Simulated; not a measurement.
## What a change does: single-point calculation on Nb

System: Nb (P6₃/mmc, 2 atoms in the cell).
Method of run A: DFT PBE, scalar-relativistic, plane waves, PAW, no spin polarisation.

The structure was made by swapping elements on the sites of another compound; it need not be a known phase. Text and figures count atoms from 1; the logs count them from 0 in places.

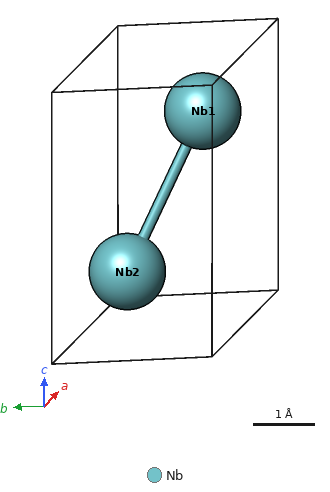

Fig. 1: The structure as given in the input (ball-and-stick view of the cell of the calculation, seen at an oblique angle; atoms are numbered from 1 in the order of the input).

## Input, run A
```yaml
crystal:
  lattice:
    - [2.6759113907, 0.0, 0.0]
    - [-1.3379556954, 2.3174072426, 0.0]
    - [0.0, 0.0, 5.0698667079]
  atoms:
    - { symbol: Nb, position: [0.66666667, 0.33333333, 0.75] }
    - { symbol: Nb, position: [0.33333333, 0.66666667, 0.25] }
basis:
  ecutwfc: 420
kpoints:
  mp_grid: { grid: [9, 9, 4] }
hamiltonian:
  xc: pbe
scf:
  occupations: { method: gaussian, width: 0.1 }
output:
  forces: true
  stress: true
  eigenvalues: true
```

Launched with:
```bash
dft run input.yaml --threads 1 --pin off --max-ram 1331MiB --backend cpu --events-out ev --progress --plain --runs-dir out
```

Hardware: 1 thread of an x86-64 CPU, shared host.

## Output, shortened to warnings, some set-up lines, iterations and results (run A)
```
Basis set: ecut = 420 eV, 647 PW (Γ), exchange–correlation on 36×36×72 points (8 copies of the dense FFT grid, shifted against one another)
Symmetry: 24 space group operations
k-points: 36 of 324
Initial density: superposition of atomic densities (neutral atoms: chi_scale 0, normalization atom), corrected by the library's trained network
[...]
SCF iter   1: F=—  HF=-9103.356039 eV  |F-HF|=—  |Δ(HF+E_count)|=         —  Δρ=5.71e-3  dr2=9.66e-3  ethr=1.77e-3  ⟨swp⟩=5.0  Hψ=2786  notcnv=0
SCF iter   2: F=—  HF=-9103.353717 eV  |F-HF|=—  |Δ(HF+E_count)|=   2.32e-3  Δρ=3.54e-3  dr2=3.80e-3  ethr=3.71e-5  ⟨swp⟩=1.1  Hψ=913  notcnv=0
SCF iter   3: F=—  HF=-9103.352789 eV  |F-HF|=—  |Δ(HF+E_count)|=   9.28e-4  Δρ=4.41e-4  dr2=4.06e-5  ethr=1.46e-5  ⟨swp⟩=2.4  Hψ=874  notcnv=0
SCF iter   4: F=—  HF=-9103.352779 eV  |F-HF|=—  |Δ(HF+E_count)|=   9.85e-6  Δρ=1.05e-4  dr2=1.47e-6  ethr=1.56e-7  ⟨swp⟩=2.0  Hψ=1064  notcnv=0
SCF iter   5: F=-9103.352780 eV  HF=-9103.352780 eV  |F-HF|=1.76e-8  |Δ(HF+E_count)|=   4.39e-7  Δρ=2.20e-5  dr2=7.45e-8  ethr=5.64e-9  ⟨swp⟩=1.2  Hψ=654  notcnv=0
SCF iter   6: F=-9103.352780 eV  HF=-9103.352780 eV  |F-HF|=7.62e-10  |Δ(HF+E_count)|=   1.59e-9  Δρ=3.29e-6  dr2=1.64e-9  ethr=2.87e-10  ⟨swp⟩=2.5  Hψ=2221  notcnv=0
SCF 1 converged in 6 iterations: F = -9103.352780 eV  dr2 = 1.64e-9
SCF converged after 6 iterations
Free energy (F): -9103.352780 eV
Harris-Foulkes:  -9103.352780 eV  (|F-HF|=7.62e-10)
Internal energy: -9103.342956 eV  (E = F + TS)
E sigma→0 (E₀):  -9103.347868 eV
Entropy (-TS):   -0.009824 eV (-4.912 meV/atom)
Fermi energy:    21.074618 eV
--- Per-component energies (eV) ---
  E_band       = -56.257590
  E_kinetic    = 805.066789
  E_local      = -1248.193470  (includes V_loc(G=0)·N_el)
  E_nonlocal   = 242.536551
  E_hartree    = 397.285967
  E_xc         = -356.039416
  E_vxc        = -432.600394  (∫ρ·V_xc dr)
  E_paw        = -6148.350668  (= ΣΔE_a)
  E_vpaw       = -217.637803  (= ΣTr[D̂ρ^β])
  E_aug_tail   = 0.000015  (compensation charges beyond the density's cutoff)
  E_ewald      = -2795.648724
  E_smearing   = -0.009824  (= −TS)
  E_closure    = 0.000000  (closes the sum)
  Σ components = -9103.352780   (vs F -9103.352780, Δ=0.00e0)
--- Forces (eV/Å), atoms counted from 1 ---
  atom   1  Nb     0.00000000    -0.00000000     0.00000000
  atom   2  Nb     0.00000000     0.00000000     0.00000000
  max |Σ_I F_I| component: 1.16e-18 eV/Å
--- Stress (GPa, compression-positive) ---
       43.042839      -0.000000       0.000000
       -0.000000      43.042839       0.000000
        0.000000       0.000000      32.093915
  P = ⅓ Tr σ = 39.3932 GPa (393.932 kbar)
```

Run B used a changed input.

## The two runs side by side

```tsv
quantity	run A	run B
outcome	converged	converged
free energy per atom (eV)	−4551.6764	−4551.6671
energy per atom, smearing taken to zero (eV)	−4551.6739	−4551.6638
gap on the mesh (eV)	0.00	0.00
pressure (GPa)	39.39	38.74
largest force (eV/Å)	0.000	0.000
SCF iterations	6	6
irreducible k-points	36	185
plane waves at Γ	647	647
wall time (shared host)	2.5 s	13 s
```

What was changed in the input?

The change (lines with − go, lines with + come):
```diff
-  mp_grid: { grid: [9, 9, 4] }
+  mp_grid: { grid: [18, 18, 8] }
+  populations: true
```

The free energy of run B is 9.3 meV per atom higher, which measures how much it depends on this numerical setting. The pressure goes from 39.39 to 38.74 GPa. The number of SCF iterations is the same. The irreducible k-points go from 36 to 185.

## Output, shortened to warnings, some set-up lines, iterations and results (run B)
```
Basis set: ecut = 420 eV, 647 PW (Γ), exchange–correlation on 36×36×72 points (8 copies of the dense FFT grid, shifted against one another)
Symmetry: 24 space group operations
k-points: 185 of 2592
Initial density: superposition of atomic densities (neutral atoms: chi_scale 0, normalization atom), corrected by the library's trained network
[...]
SCF iter   1: F=—  HF=-9103.336997 eV  |F-HF|=—  |Δ(HF+E_count)|=         —  Δρ=5.47e-3  dr2=8.54e-3  ethr=1.77e-3  ⟨swp⟩=5.0  Hψ=14253  notcnv=0
SCF iter   2: F=—  HF=-9103.335031 eV  |F-HF|=—  |Δ(HF+E_count)|=   1.97e-3  Δρ=3.41e-3  dr2=3.45e-3  ethr=3.28e-5  ⟨swp⟩=1.1  Hψ=4658  notcnv=0
SCF iter   3: F=—  HF=-9103.334269 eV  |F-HF|=—  |Δ(HF+E_count)|=   7.62e-4  Δρ=4.59e-4  dr2=4.53e-5  ethr=1.33e-5  ⟨swp⟩=2.1  Hψ=4087  notcnv=0
SCF iter   4: F=—  HF=-9103.334257 eV  |F-HF|=—  |Δ(HF+E_count)|=   1.14e-5  Δρ=1.13e-4  dr2=1.52e-6  ethr=1.74e-7  ⟨swp⟩=2.0  Hψ=5437  notcnv=0
SCF iter   5: F=-9103.334258 eV  HF=-9103.334258 eV  |F-HF|=4.41e-8  |Δ(HF+E_count)|=   6.98e-7  Δρ=2.17e-5  dr2=7.84e-8  ethr=5.85e-9  ⟨swp⟩=2.0  Hψ=5503  notcnv=0
SCF iter   6: F=-9103.334258 eV  HF=-9103.334258 eV  |F-HF|=4.58e-10  |Δ(HF+E_count)|=   1.84e-8  Δρ=2.96e-6  dr2=1.26e-9  ethr=3.02e-10  ⟨swp⟩=2.4  Hψ=11714  notcnv=0
SCF 1 converged in 6 iterations: F = -9103.334258 eV  dr2 = 1.26e-9
SCF converged after 6 iterations
Free energy (F): -9103.334258 eV
Harris-Foulkes:  -9103.334258 eV  (|F-HF|=4.58e-10)
Internal energy: -9103.320934 eV  (E = F + TS)
E sigma→0 (E₀):  -9103.327596 eV
Entropy (-TS):   -0.013324 eV (-6.662 meV/atom)
Fermi energy:    21.194818 eV
--- Per-component energies (eV) ---
  E_band       = -56.052110
  E_kinetic    = 805.068951
  E_local      = -1248.506207  (includes V_loc(G=0)·N_el)
  E_nonlocal   = 242.689970
  E_hartree    = 397.463889
  E_xc         = -356.002091
  E_vxc        = -432.556753  (∫ρ·V_xc dr)
  E_paw        = -6148.386737  (= ΣΔE_a)
  E_vpaw       = -217.675506  (= ΣTr[D̂ρ^β])
  E_aug_tail   = 0.000015  (compensation charges beyond the density's cutoff)
  E_ewald      = -2795.648724
  E_smearing   = -0.013324  (= −TS)
  E_closure    = 0.000000  (closes the sum)
  Σ components = -9103.334258   (vs F -9103.334258, Δ=0.00e0)
--- Forces (eV/Å), atoms counted from 1 ---
  atom   1  Nb     0.00000000    -0.00000000     0.00000000
  atom   2  Nb    -0.00000000     0.00000000     0.00000000
  max |Σ_I F_I| component: 5.78e-19 eV/Å
--- Stress (GPa, compression-positive) ---
       43.183236       0.000000       0.000000
        0.000000      43.183236       0.000000
        0.000000       0.000000      29.860998
  P = ⅓ Tr σ = 38.7425 GPa (387.425 kbar)
--- Löwdin populations: 2 sites ---
  site symbol       q [e]
     0     Nb     12.9620
     1     Nb     12.9620
  spilling = 0.002922 (of n_electrons = 26.000000)
```

For both runs: The cell is under a pressure of 39 GPa at this level, so it is not at its equilibrium volume.
